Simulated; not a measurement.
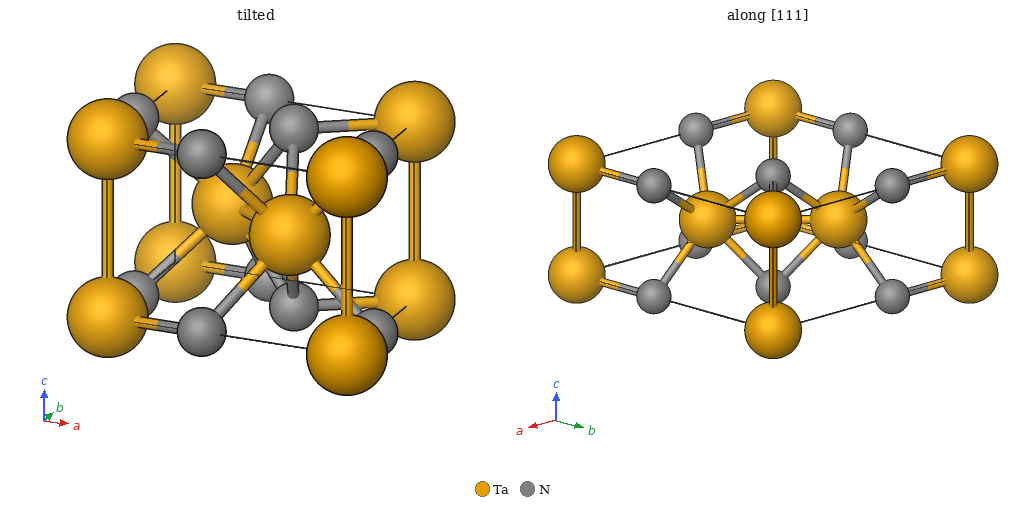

An orthographic ball-and-stick view of the structure, slightly off an axis and along [111]. The frame is the conventional unit cell; atoms at its boundary are shown with their periodic copies.

- The stoichiometry is TaN.
- It belongs to space group P-62m (No. 189) and has a primitive hexagonal lattice.
- The cell comprises 3 formula units: 3 Ta, 3 N.
- Each N has five Ta. Ta takes two kinds of site: 2d with six N and five Ta; 1a with three N and two Ta in a distorted trigonal bipyramidal arrangement. Some metal-metal contacts may not be counted.
- The bonds build a three-dimensional framework.

Starting structure: a structure based on an entry of the Crystallography Open Database. Earlier steps of the study may have refined or changed the cell and positions. It went into a calculation with the program.

Timing: a run of the PBEsol single point behind this (6 atoms in its input) needed 9.6 s (wall time) on one thread of Arm Neoverse N1, with a peak memory of 0.31 GiB. The host was shared with other jobs. The program was a development build.
